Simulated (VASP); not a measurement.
Run report: Al₁₅SbO₂₄, efg calculation (part 2 of 4)

The same run, continued: Al₁₅SbO₂₄ (defect cell, 40 atoms in the cell); Kohn-Sham DFT of a periodic cell, PBE, VASP PAW PBE potentials, recommended, no spin polarisation (VASP 6.6.1); cutoff 520 eV, 3×3×3 k-mesh, fermi-dirac of 0.01 eV. The structure derives from an entry of the Crystallography Open Database. It belongs to a series of runs on one base structure; here: Sb on a Al site, charge +0, host positions.

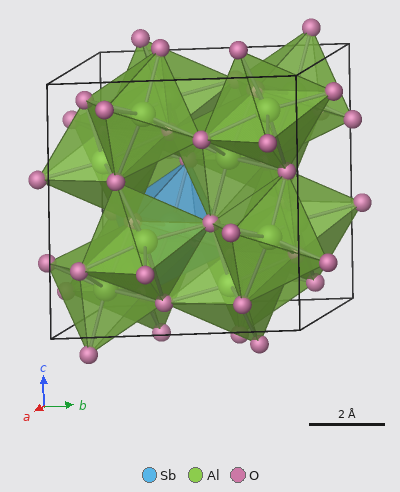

Fig. 1: The input geometry (polyhedral view of the cell of the calculation, seen slightly off an axis; polyhedra are completed across the faces of the cell).

## Parts of OUTCAR, continued
```
  position of ions in fractional coordinates (direct lattice)
     0.352160000  0.352160000  0.352160000
     0.852160000  0.852160000  0.352160000
     0.852160000  0.352160000  0.852160000
     0.352160000  0.852160000  0.852160000
     0.147840000  0.147840000  0.147840000
     0.647840000  0.647840000  0.147840000
     0.647840000  0.147840000  0.647840000
     0.147840000  0.647840000  0.647840000
     0.647840000  0.647840000  0.647840000
     0.147840000  0.147840000  0.647840000
     0.147840000  0.647840000  0.147840000
     0.647840000  0.147840000  0.147840000
     0.852160000  0.852160000  0.852160000
     0.352160000  0.352160000  0.852160000
     0.352160000  0.852160000  0.352160000
     0.852160000  0.352160000  0.352160000
     0.596660000  0.403340000  0.750000000
     0.096660000  0.903340000  0.750000000
     0.096660000  0.403340000  0.250000000
     0.596660000  0.903340000  0.250000000
     0.750000000  0.596660000  0.403340000
     0.250000000  0.096660000  0.403340000
     0.250000000  0.596660000  0.903340000
     0.750000000  0.096660000  0.903340000
     0.403340000  0.750000000  0.596660000
     0.903340000  0.250000000  0.596660000
     0.903340000  0.750000000  0.096660000
     0.403340000  0.250000000  0.096660000
     0.403340000  0.596660000  0.250000000
     0.903340000  0.096660000  0.250000000
     0.903340000  0.596660000  0.750000000
     0.403340000  0.096660000  0.750000000
     0.250000000  0.403340000  0.596660000
     0.750000000  0.903340000  0.596660000
     0.750000000  0.403340000  0.096660000
     0.250000000  0.903340000  0.096660000
     0.596660000  0.250000000  0.403340000
     0.096660000  0.750000000  0.403340000
     0.096660000  0.250000000  0.903340000
     0.596660000  0.750000000  0.903340000

  ion indices of the primitive-cell ions
   primitive index   ion index
                 1           1
                 2           2
                 3           3
                 4           4
                 5           5
                 6           6
                 7           7
                 8           8
                 9           9
                10          10
                11          11
                12          12
                13          13
                14          14
                15          15
                16          16
                17          17
                18          18
                19          19
                20          20
                21          21
                22          22
                23          23
                24          24
                25          25
                26          26
                27          27
                28          28
                29          29
                30          30
                31          31
                32          32
                33          33
                34          34
                35          35
                36          36
                37          37
                38          38
                39          39
                40          40

----------------------------------------------------------------------------------------

 KPOINTS: k-points

Automatic generation of k-mesh.
 Grid dimensions read from file:
 generate k-points for:    3    3    3

 Generating k-lattice:

  Cartesian coordinates                     Fractional coordinates (reciprocal lattice)
    -0.035010328 -0.020213222  0.025649707     0.333333333  0.000000000 -0.000000000
     0.035010328 -0.020213222  0.025649707     0.000000000  0.333333333 -0.000000000
     0.000000000  0.040426445  0.025649707    -0.000000000 -0.000000000  0.333333333

  Length of vectors
     0.047876977  0.047876977  0.047876977

  Shift w.r.t. Gamma in fractional coordinates (k-lattice)
     0.000000000  0.000000000  0.000000000

 Subroutine IBZKPT returns following result:
 ===========================================

 Found      6 irreducible k-points:

 Following reciprocal coordinates:
            Coordinates               Weight
  0.000000  0.000000  0.000000      1.000000
  0.333333  0.000000  0.000000      6.000000
  0.333333  0.333333  0.000000      6.000000
 -0.333333  0.333333  0.000000      6.000000
  0.333333  0.333333  0.333333      2.000000
 -0.333333  0.333333  0.333333      6.000000
   k-points           NKPTS =      6   k-points in BZ     NKDIM =      6   number of bands    NBANDS=    123
   number of dos      NEDOS =    301   number of ions     NIONS =     40
   total plane-waves  NPLWV = 157464
   dimension x,y,z NGX =    54 NGY =   54 NGZ =   54
   dimension x,y,z NGXF=   108 NGYF=  108 NGZF=  108
   ions per type =               1  15  24
   NGX,Y,Z   is equivalent  to a cutoff of  12.83, 12.83, 12.83 a.u.
   NGXF,Y,Z  is equivalent  to a cutoff of  25.65, 25.65, 25.65 a.u.
 SYSTEM =  Al15SbO24
   PREC   = accura    normal or accurate (medium, high low for compatibility)
   ISTART =      0    job   : 0-new  1-cont  2-samecut
   ICHARG =      2    charge: 1-file 2-atom 10-const
   ISPIN  =      1    spin polarized calculation?
   LNONCOLLINEAR =      F non collinear calculations
   LSORBIT =      F    spin-orbit coupling
   LASPH  =      T    aspherical Exc in radial PAW
   ENCUT  =  520.0 eV  38.22 Ry    6.18 a.u.  13.01 13.01 13.01*2*pi/ulx,y,z
   NELM   =    100;   NELMIN=  2; NELMDL= -5     # of ELM steps
   EDIFF  = 0.1E-07   stopping-criterion for ELM
   LREAL  =      T    real-space projection
   EDIFFG = 0.1E-06   stopping-criterion for IOM
   NSW    =      0    number of steps for IOM
   IBRION =     -1    ionic relax: 0-MD 1-quasi-New 2-CG
   NFREE  =      0    steps in history (QN), initial steepest desc. (CG)
   ISIF   =      2    stress and relaxation
   ISYM   =      2    0-nonsym 1-usesym 2-fastsym
   POTIM  = 0.5000    time-step for ionic-motion
   TEBEG  =    0.0;   TEEND  =   0.0 temperature during run
   PSTRESS=    0.0 pullay stress
   NELECT =     194.0000    total number of electrons
   NUPDOWN=      -1.0000    fix difference up-down
   EMIN   =  10.00;   EMAX   =-10.00  energy-range for DOS
   EFERMI =   0.00;   METHOD = LEGACY
   ISMEAR =    -1;   SIGMA  =   0.01  broadening in eV -4-tet -1-fermi 0-gaus
   EFERMI_NEDOS =   21; number of points for ismear=-14 and -15
   IALGO  =     68    algorithm
   IMIX   =      4    mixing-type and parameters
     AMIX     =   0.40;   BMIX     =  1.00
     AMIX_MAG =   1.60;   BMIX_MAG =  1.00
  volume/ion in A,a.u.               =       8.50        57.37
  Fermi-wavevector in a.u.,A,eV,Ry     =   1.357746  2.565767 25.081981  1.843474
  Thomas-Fermi vector in A             =   2.484638
   LORBIT       =      0    0 simple, 1 ext, 2 COOP (PROOUT), +10 PAW based schemes
   GGA     = PE    functional components
   LHFCALC =     F    Hartree Fock is set to
   AEXX    =    0.0000 exact exchange contribution
   IVDW    =     0    specifies the selected vdW correction
   LEPSILON=     F    determine dielectric tensor
   LRPA    =     F    only Hartree local field effects (RPA)
 non-spin polarized calculation
 RMM-DIIS sequential band-by-band and
  energy-cutoff  :      520.00
  volume of cell :      340.07
 maximum number of plane-waves:      9172
 NGX is ok and might be reduce to    54
   NGX = 27   NGY = 27   NGZ = 27

 number of electron     193.9999919 magnetization

 Free energy of the ion-electron system (eV)
  ---------------------------------------------------
  ext. energy  EPLUGINS =         0.00000000
  ---------------------------------------------------
  free energy    TOTEN  =      -284.81069719 eV

  energy without entropy =     -284.81069719  energy(sigma->0) =     -284.81069719

 E-fermi :  13.4076     XC(G=0): -11.8035     alpha+bet :-17.1643

 val. band max:       13.1238835340   @ k =  -0.3333   0.3333   0.3333
 cond. band min:      14.1503865227   @ k =   0.0000   0.0000   0.0000
 fundamental gap:      1.0265029887
 Fermi energy:        13.4076370191

 k-point     1 :       0.0000    0.0000    0.0000
  band No.  band energies     occupation
      1     -13.2447      2.00000
      2     -11.9701      2.00000
      3     -11.6857      2.00000
      4     -11.6857      2.00000
      5     -11.3572      2.00000
      6     -11.2134      2.00000
      7     -11.2134      2.00000
      8     -10.8311      2.00000
      9     -10.7117      2.00000
     10     -10.7117      2.00000
     11     -10.5443      2.00000
     12     -10.5443      2.00000
     13     -10.4871      2.00000
     14     -10.3927      2.00000
     15     -10.3184      2.00000
     16     -10.3184      2.00000
     17     -10.2337      2.00000
     18     -10.0688      2.00000
     19     -10.0688      2.00000
     20      -9.8802      2.00000
     21      -9.8802      2.00000
     22      -9.7311      2.00000
     23      -9.6654      2.00000
     24      -9.6654      2.00000
     25      -1.7028      2.00000
     26      -0.2364      2.00000
     27       0.2481      2.00000
     28       0.2481      2.00000
     29       0.4851      2.00000
     30       0.4851      2.00000
     31       0.5984      2.00000
     32       0.6277      2.00000
     33       0.9245      2.00000
     34       0.9245      2.00000
     35       1.0906      2.00000
     36       1.6593      2.00000
     37       1.6593      2.00000
     38       1.7040      2.00000
     39       1.8381      2.00000
     40       1.8381      2.00000
     41       2.0138      2.00000
     42       2.0138      2.00000
     43       2.0895      2.00000
     44       2.1908      2.00000
     45       2.2935      2.00000
     46       2.2935      2.00000
     47       2.3988      2.00000
     48       2.4337      2.00000
     49       2.4337      2.00000
     50       2.6145      2.00000
     51       2.6145      2.00000
     52       2.7221      2.00000
     53       3.0159      2.00000
     54       3.1846      2.00000
     55       3.2089      2.00000
     56       3.2089      2.00000
     57       3.3687      2.00000
     58       3.8123      2.00000
     59       3.8244      2.00000
     60       3.8244      2.00000
     61       4.1373      2.00000
     62       4.1373      2.00000
     63       4.1902      2.00000
     64       4.6398      2.00000
     65       4.6398      2.00000
     66       4.6639      2.00000
     67       4.8523      2.00000
     68       4.8523      2.00000
     69       4.9618      2.00000
     70       4.9628      2.00000
     71       4.9628      2.00000
     72       5.1091      2.00000
     73       5.1200      2.00000
     74       5.1200      2.00000
     75       5.1660      2.00000
     76       5.2282      2.00000
     77       5.2282      2.00000
     78       5.2535      2.00000
     79       5.2535      2.00000
     80       5.2810      2.00000
     81       5.4741      2.00000
     82       5.4741      2.00000
     83       5.5487      2.00000
     84       5.5487      2.00000
     85       5.5938      2.00000
     86       5.7635      2.00000
     87       5.7762      2.00000
     88       5.7762      2.00000
     89       6.0205      2.00000
     90       6.0205      2.00000
     91       6.1306      2.00000
     92       6.2764      2.00000
     93       6.2764      2.00000
     94       6.4541      2.00000
     95       6.4541      2.00000
     96       6.5190      2.00000
     97      12.0991      2.00000
     98      14.1504      0.00000
     99      15.3263      0.00000
    100      15.8290      0.00000
    101      15.8290      0.00000
    102      16.1177      0.00000
    103      16.1318      0.00000
    104      16.1318      0.00000
    105      16.2587      0.00000
    106      16.3654      0.00000
    107      16.4040      0.00000
    108      16.4040      0.00000
    109      16.7446      0.00000

 k-point     2 :       0.3333    0.0000    0.0000
  band No.  band energies     occupation
      1     -13.1372      2.00000
      2     -12.2424      2.00000
      3     -11.7086      2.00000
      4     -11.5921      2.00000
      5     -11.3483      2.00000
      6     -11.2192      2.00000
      7     -11.1658      2.00000
      8     -10.9858      2.00000
      9     -10.7586      2.00000
     10     -10.6771      2.00000
     11     -10.5704      2.00000
     12     -10.5290      2.00000
     13     -10.4387      2.00000
     14     -10.4150      2.00000
     15     -10.3006      2.00000
     16     -10.2162      2.00000
     17     -10.1340      2.00000
     18     -10.0649      2.00000
     19      -9.9798      2.00000
     20      -9.9320      2.00000
     21      -9.8482      2.00000
     22      -9.7440      2.00000
     23      -9.7155      2.00000
     24      -9.6656      2.00000
     25      -1.6438      2.00000
     26      -0.0759      2.00000
     27       0.1127      2.00000
     28       0.2242      2.00000
     29       0.3947      2.00000
     30       0.4649      2.00000
     31       0.6205      2.00000
     32       0.7239      2.00000
     33       0.9303      2.00000
     34       0.9973      2.00000
     35       1.1450      2.00000
     36       1.2540      2.00000
     37       1.3604      2.00000
     38       1.5104      2.00000
     39       1.5550      2.00000
     40       1.6351      2.00000
     41       1.7251      2.00000
     42       1.7718      2.00000
     43       2.0002      2.00000
     44       2.1516      2.00000
     45       2.2678      2.00000
     46       2.3385      2.00000
     47       2.4350      2.00000
     48       2.4664      2.00000
     49       2.7478      2.00000
     50       2.8745      2.00000
     51       2.9457      2.00000
     52       3.0244      2.00000
     53       3.1154      2.00000
     54       3.3771      2.00000
     55       3.4720      2.00000
     56       3.6355      2.00000
     57       3.7396      2.00000
     58       3.8652      2.00000
     59       3.9578      2.00000
     60       4.0521      2.00000
     61       4.1324      2.00000
     62       4.2202      2.00000
     63       4.2861      2.00000
     64       4.3589      2.00000
     65       4.5482      2.00000
     66       4.5996      2.00000
     67       4.6570      2.00000
     68       4.7269      2.00000
     69       4.7544      2.00000
     70       4.7932      2.00000
     71       4.8729      2.00000
     72       4.9916      2.00000
     73       5.0733      2.00000
     74       5.1140      2.00000
     75       5.1501      2.00000
     76       5.1850      2.00000
     77       5.2502      2.00000
     78       5.2999      2.00000
     79       5.3405      2.00000
     80       5.3996      2.00000
     81       5.5272      2.00000
     82       5.5635      2.00000
     83       5.6180      2.00000
     84       5.6655      2.00000
     85       5.6881      2.00000
     86       5.7438      2.00000
     87       5.7976      2.00000
     88       5.8326      2.00000
     89       5.8586      2.00000
     90       5.9865      2.00000
     91       6.0654      2.00000
     92       6.1228      2.00000
     93       6.1657      2.00000
     94       6.1881      2.00000
     95       6.3874      2.00000
     96       6.4604      2.00000
     97      12.6861      2.00000
     98      14.1900      0.00000
     99      15.1701      0.00000
    100      15.6370      0.00000
    101      15.8536      0.00000
    102      15.9768      0.00000
    103      16.2246      0.00000
    104      16.3072      0.00000
    105      16.4030      0.00000
    106      16.4646      0.00000
    107      16.5161      0.00000
    108      16.5392      0.00000
    109      16.6160      0.00000

 k-point     3 :       0.3333    0.3333    0.0000
  band No.  band energies     occupation
      1     -13.0474      2.00000
      2     -12.1408      2.00000
      3     -12.0027      2.00000
      4     -11.5964      2.00000
      5     -11.5470      2.00000
      6     -11.2368      2.00000
      7     -11.0468      2.00000
      8     -10.9685      2.00000
      9     -10.7924      2.00000
     10     -10.6849      2.00000
     11     -10.5805      2.00000
     12     -10.4900      2.00000
     13     -10.4266      2.00000
     14     -10.3058      2.00000
     15     -10.2802      2.00000
     16     -10.1825      2.00000
     17     -10.1053      2.00000
     18     -10.0039      2.00000
     19      -9.9362      2.00000
     20      -9.9189      2.00000
     21      -9.8337      2.00000
     22      -9.7943      2.00000
     23      -9.7381      2.00000
     24      -9.6869      2.00000
     25      -1.6227      2.00000
     26      -0.0154      2.00000
     27       0.1087      2.00000
     28       0.2336      2.00000
     29       0.3038      2.00000
     30       0.4057      2.00000
     31       0.5628      2.00000
     32       0.6345      2.00000
     33       0.8292      2.00000
     34       0.8776      2.00000
     35       0.9384      2.00000
     36       1.1022      2.00000
     37       1.3274      2.00000
     38       1.3581      2.00000
     39       1.5014      2.00000
     40       1.6480      2.00000
     41       1.6712      2.00000
     42       1.9886      2.00000
     43       2.1279      2.00000
```

The VASP run behind this (40 atoms in its input) took 7.1 min of wall time on one MPI rank of Intel Xeon 6975P-C (Granite Rapids). The command was `mpirun -np 1 vasp_std > vasp.out`. The machine was shared, so the time is rough.
